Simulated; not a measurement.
# NaNiO2 (C2/m): further runs

One crystal, NaNiO2, is run at these levels: PBEsol+D4, PBE; tasks: relaxation of cell and atoms, single point.

All numbers are computed with an electronic-structure code; they aren't measurements. Logs are shortened: lines on timing, memory, paths and dates and some standing lists are left out, and cuts for length are marked.

### 1 The structure

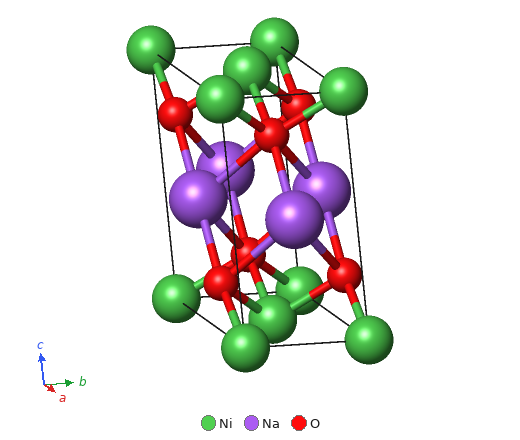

The structure, seen slightly off an axis (nickel green, sodium purple, oxygen red).

### 2 Relaxation of cell and atoms, PBEsol+D4, collinear spin, ferromagnetic start

Input file input.yaml:

```yaml
crystal:
  lattice:
    - [2.665, -1.43, 0.0]
    - [2.665, 1.43, 0.0]
    - [-1.9576592612, 0.0, 5.2359975379]
  atoms:
    - { symbol: Ni, position: [0.0, 0.0, 0.0], spin: 1.0 }
    - { symbol: Na, position: [0.5, 0.5, 0.5] }
    - { symbol: O, position: [0.722, 0.722, 0.205] }
    - { symbol: O, position: [0.278, 0.278, 0.795] }
hamiltonian:
  xc: pbesol
  pseudopotentials: { kind: paw }
  dispersion: d4
magnetization:
  spin_polarized: true
kpoints:
  mp_grid: { grid: [11, 11, 5] }
scf:
  occupations: { method: fermi_dirac, width: 0.05 }
output:
  forces: true
  stress: true
relax:
  f_tol: 0.01
  max_steps: 40
  cell: { stress_tol: 0.05 }
```

Potentials or basis: built-in PAW.

Started as:

```
dft run input.yaml --threads 2 --pin off --max-ram 5632MiB --backend cpu --events-out ev --progress --plain --runs-dir out
```

Output:

```text
Warning: RAYON_NUM_THREADS=2 ignored (pool sized by the plan → 2); use --threads N
Engine: dft, x86_64-unknown-linux-gnu
Pseudopotentials: kind: paw
Pseudopotential: Ni, paw, valence charge 18, recommended cutoff 420 eV (normal), Ni.paw
Pseudopotential: Na, paw, valence charge 9, recommended cutoff 420 eV (normal), Na.paw
Pseudopotential: O, paw, valence charge 6, recommended cutoff 420 eV (normal), O.paw
Functional definition: PBEsol
  exchange = pbesol_x
  correlation = pbesol_c
Crystal: 4 atoms, lattice volume = 39.908 Å³
Basis set: ecut = 420 eV, 775 PW (Γ), exchange–correlation on 48×48×80 points (8 copies of the dense FFT grid, shifted against one another)
Bands: 24, of which v1, the nominal top of the filled ones, is band 20 counted from 1 (19 counted from 0)
Symmetry: 4 space group operations
Space group: C2/m (ITA 12), of the structure as read, at distance tolerance 3.4e-5 Å
Magnetic group: BNS 12.58 (UNI 65), of the structure as read, at distance tolerance 3.4e-5 Å
k-points: 168 of 605
Non-local potential: Ni, projectors of the file, l = 0: 3, l = 1: 2, l = 2: 3, l = 3: 1
Non-local potential: Na, projectors of the file, l = 0: 3, l = 1: 2, l = 2: 1
Non-local potential: O, projectors of the file, l = 0: 2, l = 1: 2, l = 2: 1
PAW form: soft (Blöchl's): semilocal exchange-correlation on the pseudo side does not see the compensation charge
PAW frozen core: Ni, regenerated for the run's functional, and the local potential with it (the file was generated under x = pbe(κ = 0.804, μ = 0.2195149727645171), c = pbe(β = 0.06672455060314922))
PAW frozen core: Na, regenerated for the run's functional, and the local potential with it (the file was generated under x = pbe(κ = 0.804, μ = 0.2195149727645171), c = pbe(β = 0.06672455060314922))
PAW frozen core: O, regenerated for the run's functional, and the local potential with it (the file was generated under x = pbe(κ = 0.804, μ = 0.2195149727645171), c = pbe(β = 0.06672455060314922))
PAW one-centre angular grid: Ni, 590 points (default); XC on 64 Gauss nodes
PAW one-centre angular grid: Na, 110 points (default); XC on 64 Gauss nodes
PAW one-centre angular grid: O, 110 points (default); XC on 64 Gauss nodes
Initial density: superposition of atomic densities (chi_scale 0.1, normalization cell, long waves kept (reshape's long-wave potential 0.10 eV rms))
Starting moments: Σ|m| = 1 μB on 1 of 4 sites
Initial wavefunctions: pseudopotential atomic-orbital guess
Functional: x = pbesol(κ = 0.804, μ = 0.12345679012345678), c = pbesol(β = 0.046)
SCF iter   1: F=—  HF=-8402.381172 eV  |F-HF|=—  |Δ(HF+E_count)|=         —  Δρ=9.75e-2 (↑7.78e-2 ↓9.75e-2)  dr2=7.34e0  dr2_m=1.90e-1  M=0.988 μB ∫|m|=1.000 μB  β_m=0.30  ethr=3.10e-3  ⟨swp⟩=5.5  Hψ=31086  notcnv=0
Mixer restart at iter 1: flushing history
preconditioner: auto → Kerker (q_TF=auto, 2.718 Å⁻¹)  [metal: Δε(μ)=0.005 eV  Ē_g=15.646 eV  σ=0.050 eV  W_gap=0.02  n_scr=16 (ndim 8)  ℏωp=31.7 eV  f_vac=0.000  D(μ)=1.31/eV (n_scr^D=6)]
spin=Collinear: Kerker preconditioning applied to the charge; magnetization (m = ρ↑ − ρ↓) channel mixes plain (no charge-response kernel on spin).
SCF iter   2: F=—  HF=-8402.413618 eV  |F-HF|=—  |Δ(HF+E_count)|=   3.24e-2  Δρ=4.62e-2 (↑3.96e-2 ↓4.62e-2)  dr2=1.30e0  dr2_m=1.41e-1  M=1.000 μB ∫|m|=1.015 μB  β_m=0.37  ethr=3.10e-3  ⟨swp⟩=2.8  Hψ=18895  notcnv=0
SCF iter   3: F=—  HF=-8402.347317 eV  |F-HF|=—  |Δ(HF+E_count)|=   6.63e-2  Δρ=2.69e-2 (↑2.26e-2 ↓2.69e-2)  dr2=5.79e-1  dr2_m=4.71e-2  M=1.000 μB ∫|m|=1.017 μB  β_m=0.51  ethr=3.10e-3  ⟨swp⟩=2.0  Hψ=11373  notcnv=0
SCF iter   4: F=—  HF=-8402.353968 eV  |F-HF|=—  |Δ(HF+E_count)|=   6.65e-3  Δρ=8.46e-3 (↑8.46e-3 ↓5.72e-3)  dr2=1.02e-1  dr2_m=2.16e-3  M=1.000 μB ∫|m|=1.026 μB  β_m=0.67  ethr=1.48e-3  ⟨swp⟩=2.3  Hψ=14066  notcnv=0
SCF iter   5: F=—  HF=-8402.333944 eV  |F-HF|=—  |Δ(HF+E_count)|=         —  Δρ=3.46e-3 (↑3.46e-3 ↓2.57e-3)  dr2=2.60e-2  dr2_m=6.72e-4  M=1.000 μB ∫|m|=1.028 μB  β_m=0.67  ethr=2.61e-4  ⟨swp⟩=2.3  Hψ=12089  notcnv=0
Mixer restart at iter 5: flushing history
SCF iter   6: F=—  HF=-8402.330822 eV  |F-HF|=—  |Δ(HF+E_count)|=   3.12e-3  Δρ=2.17e-3 (↑1.56e-3 ↓2.17e-3)  dr2=1.24e-2  dr2_m=2.50e-4  M=1.000 μB ∫|m|=1.029 μB  β_m=0.83  ethr=6.66e-5  ⟨swp⟩=2.0  Hψ=9236  notcnv=0
SCF iter   7: F=—  HF=-8402.330159 eV  |F-HF|=—  |Δ(HF+E_count)|=   6.63e-4  Δρ=2.42e-3 (↑2.42e-3 ↓2.01e-3)  dr2=7.82e-3  dr2_m=2.18e-5  M=1.000 μB ∫|m|=1.029 μB  β_m=0.69  ethr=3.17e-5  ⟨swp⟩=2.0  Hψ=15472  notcnv=0
SCF iter   8: F=—  HF=-8402.327918 eV  |F-HF|=—  |Δ(HF+E_count)|=   2.24e-3  Δρ=1.48e-3 (↑1.18e-3 ↓1.48e-3)  dr2=1.92e-3  dr2_m=1.66e-5  M=1.000 μB ∫|m|=1.029 μB  β_m=0.69  ethr=2.01e-5  ⟨swp⟩=2.1  Hψ=14903  notcnv=0
SCF iter   9: F=—  HF=-8402.327632 eV  |F-HF|=—  |Δ(HF+E_count)|=   2.86e-4  Δρ=2.18e-4 (↑1.74e-4 ↓2.18e-4)  dr2=9.78e-5  dr2_m=3.68e-6  M=1.000 μB ∫|m|=1.030 μB  β_m=0.74  ethr=4.93e-6  ⟨swp⟩=2.0  Hψ=12096  notcnv=0
SCF iter  10: F=—  HF=-8402.327679 eV  |F-HF|=—  |Δ(HF+E_count)|=   4.75e-5  Δρ=3.13e-4 (↑1.60e-4 ↓3.13e-4)  dr2=9.56e-5  dr2_m=3.34e-6  M=1.000 μB ∫|m|=1.030 μB  β_m=0.74  ethr=2.51e-7  ⟨swp⟩=2.1  Hψ=11395  notcnv=0
[... 118 lines left out ...]
SCF 9 converged in 7 iterations: F = -8402.440741 eV  dr2 = 1.47e-9
relax step   9: F+E_penalty+E_count = -8402.44074133 eV  Δ(F+E_penalty+E_count) = -2.771e-4 eV  max|allowed force component| = 1.964e-4 eV/Å  Δτ_max = 0.0006 Å  P = -0.009 GPa  Ω = 38.592 Å³  energy of the carried Pulay correction = +2.390e-4 eV  (7 SCF iters, dr2 threshold 1.44e-7 eV, accepted)
iter 1 solved again at ethr=4.16e-8 eV; its pass at ethr=3.10e-3 eV (dr2=1.62e-5 eV) is discarded
SCF iter   1: F=—  HF=-8402.440479 eV  |F-HF|=—  |Δ(HF+E_count)|=         —  Δρ=9.27e-6 (↑8.62e-6 ↓9.27e-6)  dr2=3.37e-8  dr2_m=1.25e-9  M=0.999 μB ∫|m|=1.024 μB  β_m=0.65  ethr=4.16e-8  ⟨swp⟩=3.0  Hψ=55282  notcnv=0
preconditioner: auto → none  [metal: Δε(μ)=0.009 eV  Ē_g=15.682 eV  σ=0.050 eV  W_gap=0.05  n_scr=2 (ndim 8)  ℏωp=32.2 eV  f_vac=0.057  D(μ)=0.52/eV (n_scr^D=2)]
SCF iter   2: F=—  HF=-8402.440480 eV  |F-HF|=—  |Δ(HF+E_count)|=   1.21e-6  Δρ=7.83e-6 (↑7.83e-6 ↓7.08e-6)  dr2=5.77e-8  dr2_m=6.77e-11  M=0.999 μB ∫|m|=1.024 μB  β_m=0.30  ethr=8.64e-11  ⟨swp⟩=2.0  Hψ=14712  notcnv=0
SCF iter   3: F=—  HF=-8402.440480 eV  |F-HF|=—  |Δ(HF+E_count)|=   7.24e-9  Δρ=3.58e-6 (↑3.58e-6 ↓3.23e-6)  dr2=2.81e-9  dr2_m=1.62e-10  M=0.999 μB ∫|m|=1.024 μB  β_m=0.51  ethr=8.64e-11  ⟨swp⟩=2.0  Hψ=11639  notcnv=0
SCF iter   4: F=—  HF=-8402.440480 eV  |F-HF|=—  |Δ(HF+E_count)|=   2.74e-8  Δρ=1.66e-6 (↑1.66e-6 ↓1.60e-6)  dr2=2.22e-9  dr2_m=1.73e-11  M=0.999 μB ∫|m|=1.024 μB  β_m=0.47  ethr=7.20e-12  ⟨swp⟩=2.0  Hψ=11782  notcnv=0
SCF iter   5: F=—  HF=-8402.440480 eV  |F-HF|=—  |Δ(HF+E_count)|=   2.67e-9  Δρ=4.43e-7 (↑4.43e-7 ↓4.28e-7)  dr2=1.08e-10  dr2_m=2.09e-11  M=0.999 μB ∫|m|=1.024 μB  β_m=0.73  ethr=5.70e-12  ⟨swp⟩=2.0  Hψ=11526  notcnv=0
SCF iter   6: F=—  HF=-8402.440480 eV  |F-HF|=—  |Δ(HF+E_count)|=  4.26e-10  Δρ=2.62e-7 (↑9.46e-8 ↓2.62e-7)  dr2=3.74e-11  dr2_m=4.27e-12  M=0.999 μB ∫|m|=1.024 μB  β_m=0.71  ethr=1.00e-12  ⟨swp⟩=2.2  Hψ=11605  notcnv=0
SCF iter   7: F=—  HF=-8402.440480 eV  |F-HF|=—  |Δ(HF+E_count)|=  3.46e-11  Δρ=1.64e-7 (↑3.70e-8 ↓1.64e-7)  dr2=9.64e-12  dr2_m=1.81e-12  M=0.999 μB ∫|m|=1.024 μB  β_m=0.86  ethr=1.00e-12  ⟨swp⟩=1.0  Hψ=8064  notcnv=0
SCF iter   8: F=-8402.440480 eV  HF=-8402.440480 eV  |F-HF|=1.27e-11  |Δ(HF+E_count)|=  1.64e-11  Δρ=1.36e-7 (↑5.82e-8 ↓1.36e-7)  dr2=1.27e-11  dr2_m=7.57e-13  M=0.999 μB ∫|m|=1.024 μB  ethr=1.00e-12  ⟨swp⟩=2.9  Hψ=25242  notcnv=0
SCF 10 converged in 8 iterations: F = -8402.440480 eV  dr2 = 1.27e-11
relax step  10: F+E_penalty+E_count = -8402.44048001 eV  Δ(F+E_penalty+E_count) = +2.613e-4 eV  max|allowed force component| = 3.009e-4 eV/Å  Δτ_max = 0.0000 Å  P = -0.015 GPa  Ω = 38.592 Å³  stress off target by 3.42e-2 GPa  SCF on the basis re-selected at this cell (its energy is not comparable with the rows above)  (8 SCF iters)
basis re-selected at this cell: Δ(F+E_penalty+E_count) = +2.613e-4 eV, ΔP = -0.006 GPa vs the last step (what re-selecting the basis moved, of the pressure what is left beyond the Pulay correction that the steps carried, after the strain that the cell walked since its last selection, with what the two solves' SCF thresholds leave and, on support functions, any second-order correction that the steps lacked; it is no measure of the basis error at this ecutwfc). This SCF's stress stands 3.42e-2 GPa from its target on what of the cell is left free (relax.cell.stress_tol is 5.00e-2 GPa) and its largest allowed force component is 3.01e-4 eV/Å (relax.f_tol is 1.00e-2 eV/Å): within both
SCF converged after 8 iterations
Magnetization: 0.9990 μB (19.9995 up, 19.0005 down)
Absolute magnetization: 1.0239 μB (∫|ρ↑−ρ↓|, with the PAW one-centre terms)
Spin contamination: 0.0060 ħ² per cell (⟨S²⟩ above its minimum at these occupations)
Per-site moments (μB) at R_I (Å): [(0.696532464808021, 0.779942799245879), (0.004401633936238459, 0.9510236711581044), (0.12027669354165799, 0.779942799245879), (0.12027669354165804, 0.7799427992458793)]
Free energy (F): -8402.440480 eV
Harris-Foulkes:  -8402.440480 eV  (|F-HF|=1.27e-11)
Internal energy: -8402.435688 eV  (E = F + TS)
E sigma→0 (E₀):  -8402.438084 eV
Entropy (-TS):   -0.004792 eV (-1.198 meV/atom)
Fermi energy:    10.381892 eV
--- Per-component energies (eV) ---
  E_band       = -571.092028
  E_kinetic    = 748.638855
  E_local      = -6205.377628  (includes V_loc(G=0)·N_el)
  E_nonlocal   = 847.287222
  E_hartree    = 2503.742550
  E_xc         = -268.479562
  E_vxc        = -345.916620  (∫ρ·V_xc dr)
  E_paw        = -2147.620007  (= ΣΔE_a)
  E_vpaw       = -623.214176  (= ΣTr[D̂ρ^β])
  E_aug_tail   = 0.004977  (compensation charges beyond the density's cutoff)
  E_ewald      = -3880.569751
  E_disp       = -0.384903  (pairwise vdW)
  E_core_change = 0.322558  (= ΣΔE_core)
  E_smearing   = -0.004792  (= −TS)
  E_closure    = 0.000000  (closes the sum)
  Σ components = -8402.440480   (vs F -8402.440480, Δ=0.00e0)
--- Forces (eV/Å), atoms counted from 1 ---
  atom   1  Ni     0.00000000     0.00000000    -0.00000000
  atom   2  Na     0.00000000     0.00000000    -0.00000000
  atom   3  O     -0.00003994     0.00000000     0.00030094
  atom   4  O      0.00003994    -0.00000000    -0.00030094
  max |Σ_I F_I| component: 6.78e-21 eV/Å
--- Stress (GPa, compression-positive) ---
       -0.011123      -0.000000      -0.006812
       -0.000000      -0.002435       0.000000
       -0.006812       0.000000      -0.032135
  P = ⅓ Tr σ = -0.0152 GPa (-0.152 kbar)
--- Relaxed structure (8 steps of the walk, 8 accepted, 2 SCFs on fresh bases) ---
  F+E_penalty+E_count = -8402.44048001 eV   max|allowed force component| = 3.009e-4 eV/Å   (the final SCF, on the basis selected at the relaxed cell)
  cell:  # Å, volume = 38.5920 Å³
    - [2.6628736824184625, -1.4127983692917692, 0.004413616889454804]
    - [2.6628736824184625, 1.4127983692917692, 0.004413616889454804]
    - [-1.9474257555819254, 0.0, 5.125821445020536]
  atoms:
    - { symbol: Ni, position: [-4.733771302064725e-20, -4.733771302064725e-20, -1.8118360332638772e-20] }
    - { symbol: Na, position: [0.5, 0.5, 0.49999999999999994] }
    - { symbol: O, position: [0.7143936399502488, 0.7143936399502488, 0.19437126066284552] }
    - { symbol: O, position: [0.28560636004975104, 0.28560636004975104, 0.8056287393371542] }
```

Wall time 46 s (2 threads of Intel Xeon 6975P-C (Granite Rapids), shared host); peak memory 0.59 GiB.

Results:

| Item | Value |
| --- | --- |
| Free energy | -8402.4405 eV |
| Relaxed volume | 9.65 Å³/atom |
| Relaxed cell | a = 3.014 Å, b = 3.014 Å, c = 5.483 Å, α = 108.20°, β = 108.20°, γ = 55.90° |
| Space group after relaxing (to 0.05 Å) | C2/m (No. 12) |
| Energy gained by relaxing | 28.2 meV/atom |
| Ionic steps | 10 |
| Pressure after relaxing | 0.0 GPa |
| Net moment | 1.00 μB per cell |
| Absolute moment | 1.02 μB per cell |
| Site moments | Ni +0.70; Na +0.00; O +0.12 μB |

Step by step:
```
step  energy change (eV)  largest force (eV/Å)  volume (Å³)
   1              0.0000                1.2137        39.91
   2             -0.0844                0.6278        39.30
   3             -0.1168                0.0629        38.43
   4             -0.1170                0.0356        38.57
   5             -0.1167                0.0234        38.72
   6             -0.1173                0.0036        38.67
   7             -0.1174                0.0012        38.64
   8             -0.1128                0.0011        38.64
   9             -0.1131                0.0002        38.59
  10             -0.1128                0.0003        38.59
```

Final structure:
```yaml
crystal:
  lattice:
    - [2.66287, -1.41280, 0.00441]
    - [2.66287, 1.41280, 0.00441]
    - [-1.94743, 0.00000, 5.12582]
  atoms:
    - { symbol: Ni, position: [0.00000, 0.00000, 0.00000] }
    - { symbol: Na, position: [0.50000, 0.50000, 0.50000] }
    - { symbol: O, position: [0.71439, 0.71439, 0.19437] }
    - { symbol: O, position: [0.28561, 0.28561, 0.80563] }
```

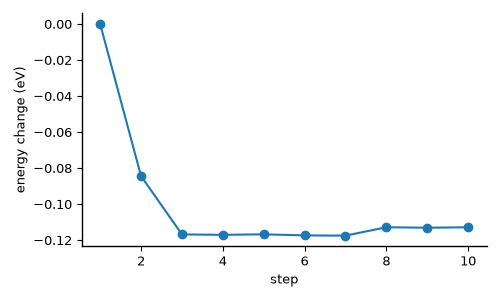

Energy along the run.

Caveat: the plane-wave basis is chosen anew once the cell has moved, so the energies of steps on either side of that aren't comparable; the pressure holds a Pulay correction of +0.7 GPa for the finite cutoff; a cell with one magnetic atom can't hold antiferromagnetic order, which such compounds often take; the PAW data sets come from PBE, with cores solved anew for the run's functional, which leaves a small shift of forces and pressure.

[end of part 1 of 2]
